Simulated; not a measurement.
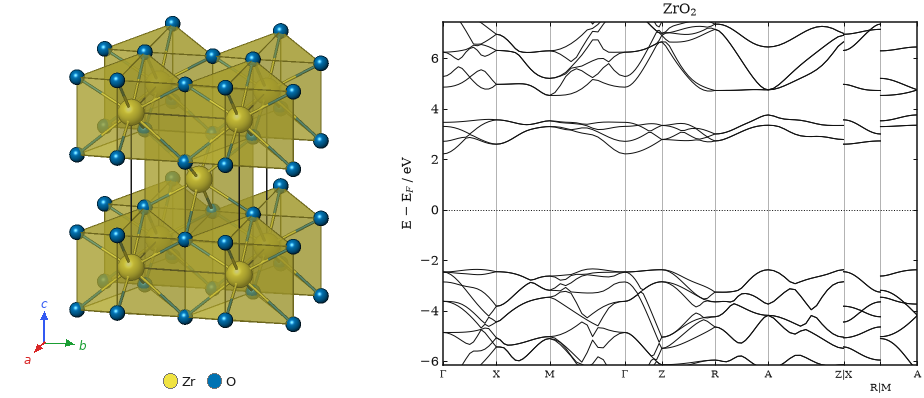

Band structure, beside the structure. Energies are counted from the Fermi level.

Structure: ZrO₂, space group P4_2/nmc, 6 atoms in the cell; a = 3.596 Å, c = 5.177 Å (tetragonal axes).

Computed with an electronic-structure code: r2SCAN, built-in PAW, no spin polarisation, no spin-orbit coupling, 7×7×5 k mesh, 500 eV cutoff.

Question: What does the band structure say about the gap?

Answer: An insulator. The gap along this path is 4.56 eV and indirect, from the valence-band top between M and Γ to the conduction-band bottom at Γ; the smallest direct gap is 4.68 eV, at Γ. At Z the top valence band lies only 0.03 eV lower.

The PAW data sets were made with another functional. LDA, GGA and most meta-GGA functionals understate gaps. The usual form of ZrO2 is monoclinic.

The r2SCAN band structure behind this (6 atoms in its input) needed 5.4 s of wall time on 2 threads of Intel Xeon 6975P-C (Granite Rapids), with a peak memory of 0.59 GiB. The host was shared with other jobs. The program was a development build.
